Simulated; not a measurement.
## AlCu: 8 runs along one coordinate

System: AlCu (R3m, 2 atoms in the cell).
Method: DFT r2SCAN, scalar-relativistic, plane waves, PAW, no spin polarisation.

The 8 runs differ only in the geometry, by a shift of atoms along one path in a fixed cell. The shift s is measured from run 5: Al1 moves along the Cartesian direction (0.58, 0.58, 0.58), and Cu2 with it in fixed proportion. The structure derives from a Materials Project entry.

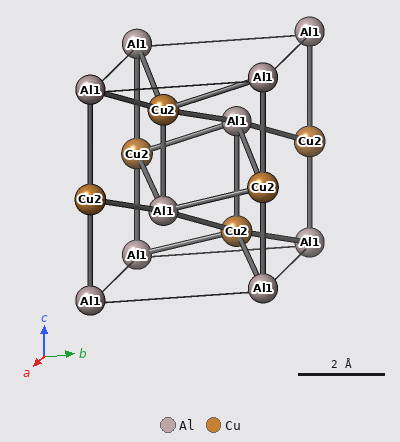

Figure 1. The structure of run 5 (ball-and-stick view of the cell 3 times as large as that of the calculation, set on its symmetry axes, seen slightly off an axis; atoms are numbered from 1 in the order of the input). An atom can appear more than once, as a periodic image.

## Input of run 5
```yaml
crystal:
  lattice:
    - [2.9568445749, 0.0, 0.0]
    - [0.0, 2.9568445749, 0.0]
    - [0.0, 0.0, 2.9568445749]
  atoms:
    - { symbol: Al, position: [0.0146444188, 0.0146444188, 0.0146444188] }
    - { symbol: Cu, position: [0.4937820013, 0.4937820013, 0.4937820013] }
basis:
  ecutwfc: 500
kpoints:
  mp_grid: { grid: [20, 20, 20] }
hamiltonian:
  xc: r2scan
scf:
  occupations: { method: gaussian, width: 0.15 }
output:
  forces: true
  stress: true
  eigenvalues: true
```

Command:
```bash
dft run input.yaml --threads 2 --pin off --max-ram 5120MiB --backend cpu --events-out ev --progress --plain --runs-dir out
```

Lattice vectors (Å) and fractional positions of run 5:
```
   2.956845    0.000000    0.000000
   0.000000    2.956845    0.000000
   0.000000    0.000000    2.956845
Al  0.014644  0.014644  0.014644
Cu  0.493782  0.493782  0.493782
```

Run 4 differs from it as follows:
```diff
-    - { symbol: Al, position: [0.0146444188, 0.0146444188, 0.0146444188] }
-    - { symbol: Cu, position: [0.4937820013, 0.4937820013, 0.4937820013] }
+    - { symbol: Al, position: [0.0097629458, 0.0097629458, 0.0097629458] }
+    - { symbol: Cu, position: [0.4958546675, 0.4958546675, 0.4958546675] }
```

## Results, with one run withheld

```csv
run,shift s of Al1 (Å),"free energy per atom, from the lowest run given (meV)",pressure (GPa),force along the path (eV/Å)
1,−0.2750,104.57,4.47,2.311
2,−0.1750,23.27,1.11,1.014
3,−0.0500,0.00,0.09,−0.243
4,−0.0250,?,?,?
5,0.0000,12.29,0.63,−0.746
6,0.0500,37.71,1.72,−1.300
7,0.0750,55.86,2.49,−1.608
8,0.1000,78.02,3.40,−1.943
```

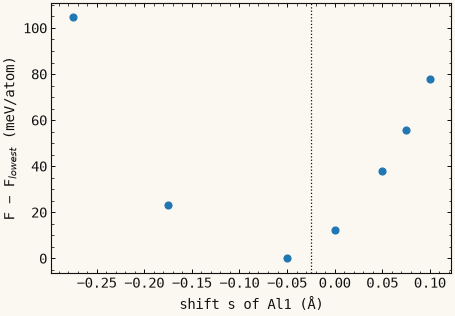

Figure 2. Free energy per atom of the runs given; the dotted line marks run 4.

Estimate the energy of run 4 from the others.

A cubic polynomial in the coordinate, fitted to the 7 runs given, misses them by at most 0.91 meV per atom. With x = s + 0.0393, it reads F = 0.82418 + 189.99 x + 2613.4 x² − 244.12 x³ (meV per atom). At run 4 it gives 4.07 meV per atom, and the run itself gives 4.57. The slope of the fit gives a force −dF/ds of −0.529 eV/Å along the path (summed over the atoms that move), and the printed forces give −0.490 eV/Å. The fit has its minimum at s = −0.0755 Å.

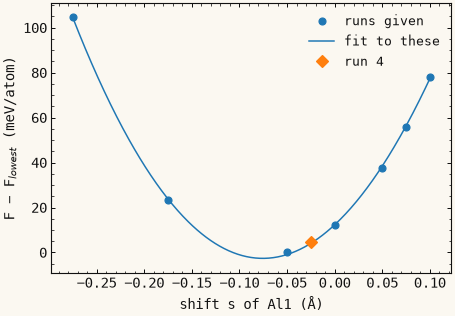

Figure 3. The fit and the withheld run.

## Output, shortened to warnings, some set-up lines, iterations and results (run 4)
```
Basis set: ecut = 500 eV, 691 PW (Γ), exchange–correlation on 96×96×96 points (64 copies of the dense FFT grid, shifted against one another)
Symmetry: 6 space group operations
k-points: 781 of 8000 (time reversal used)
Initial density: superposition of atomic densities (neutral atoms: chi_scale 0, normalization atom), corrected by the library's trained network
[...]
SCF iter   1: F=—  HF=-7171.982834 eV  |F-HF|=—  |Δ(HF+E_count)|=         —  Δρ=2.55e-2  dr2=1.17e-1  dr2_τ=6.93e-3  ethr=1.77e-3  ⟨swp⟩=4.1  Hψ=52322  notcnv=0
SCF iter   2: F=—  HF=-7171.988445 eV  |F-HF|=—  |Δ(HF+E_count)|=   5.61e-3  Δρ=1.51e-2  dr2=2.77e-2  dr2_τ=6.70e-4  ethr=5.31e-4  ⟨swp⟩=2.0  Hψ=25674  notcnv=0  defer=46
SCF iter   3: F=—  HF=-7171.974569 eV  |F-HF|=—  |Δ(HF+E_count)|=   1.39e-2  Δρ=2.41e-3  dr2=2.03e-3  dr2_τ=1.20e-5  ethr=1.26e-4  ⟨swp⟩=2.1  Hψ=19979  notcnv=0  defer=46
SCF iter   4: F=—  HF=-7171.973789 eV  |F-HF|=—  |Δ(HF+E_count)|=   7.79e-4  Δρ=9.53e-4  dr2=1.66e-4  dr2_τ=1.15e-6  ethr=9.21e-6  ⟨swp⟩=2.0  Hψ=17525  notcnv=0  defer=46
SCF iter   5: F=—  HF=-7171.973817 eV  |F-HF|=—  |Δ(HF+E_count)|=   2.74e-5  Δρ=1.71e-4  dr2=7.26e-6  dr2_τ=1.72e-7  ethr=7.56e-7  ⟨swp⟩=2.3  Hψ=16549  notcnv=0  defer=46
SCF iter   6: F=—  HF=-7171.973808 eV  |F-HF|=—  |Δ(HF+E_count)|=   9.09e-6  Δρ=7.45e-5  dr2=1.81e-6  dr2_τ=2.19e-8  ethr=3.30e-8  ⟨swp⟩=2.7  Hψ=17992  notcnv=0  defer=46
SCF iter   7: F=—  HF=-7171.973807 eV  |F-HF|=—  |Δ(HF+E_count)|=   2.17e-7  Δρ=2.40e-5  dr2=1.28e-7  dr2_τ=7.69e-10  ethr=8.24e-9  ⟨swp⟩=2.0  Hψ=14372  notcnv=0  defer=46
SCF iter   8: F=-7171.973807 eV  HF=-7171.973807 eV  |F-HF|=4.48e-9  |Δ(HF+E_count)|=   1.37e-8  Δρ=6.03e-6  dr2=6.30e-9  dr2_τ=4.23e-11  ethr=4.55e-10  ⟨swp⟩=4.3  Hψ=37564  …
SCF 1 converged in 8 iterations: F = -7171.973807 eV  dr2 = 6.30e-9
SCF converged after 8 iterations
Free energy (F): -7171.973807 eV
Harris-Foulkes:  -7171.973807 eV  (|F-HF|=4.48e-9)
Internal energy: -7171.966386 eV  (E = F + TS)
E sigma→0 (E₀):  -7171.970097 eV
Entropy (-TS):   -0.007421 eV (-3.711 meV/atom)
Fermi energy:    13.737911 eV
--- Per-component energies (eV) ---
  E_band       = -447.458731
  E_kinetic    = 324.587906
  E_local      = -5160.723374  (includes V_loc(G=0)·N_el)
  E_nonlocal   = 400.950020
  E_hartree    = 2312.287609
  E_xc         = -121.979592
  E_vxc        = -158.552562  (∫ρ·V_xc dr)
  E_paw        = -2148.229290  (= ΣΔE_a)
  E_vpaw       = -489.001877  (= ΣTr[D̂ρ^β])
  E_aug_tail   = 0.000146  (compensation charges beyond the density's cutoff)
  E_vtau       = 10.713371  (kinetic-family band-sum trace: ∫τ·v_τ [+ j·A + Jᵃ·Aᵃ] dr)
  E_ewald      = -2778.498595
  E_core_change = -0.361216  (= ΣΔE_core)
  E_smearing   = -0.007421  (= −TS)
  E_closure    = -0.000000  (closes the sum)
  Σ components = -7171.973807   (vs F -7171.973807, Δ=0.00e0)
--- Forces (eV/Å), atoms counted from 1 ---
  atom   1  Al    -0.19859039    -0.19859039    -0.19859039
  atom   2  Cu     0.19860325     0.19860325     0.19860325
  max |Σ_I F_I| component: 1.29e-5 eV/Å
--- Stress (GPa, compression-positive) ---
        0.288507       0.218105       0.218105
        0.218105       0.288507       0.218105
        0.218105       0.218105       0.288507
  P = ⅓ Tr σ = 0.2885 GPa (2.885 kbar)
```

Time and hardware: 8 timed runs behind this (r2SCAN single point; inputs of 2 atoms) took 34 s of wall time each, on 2 threads of Arm Neoverse V1. The hosts were shared with other jobs. The program was a development build.
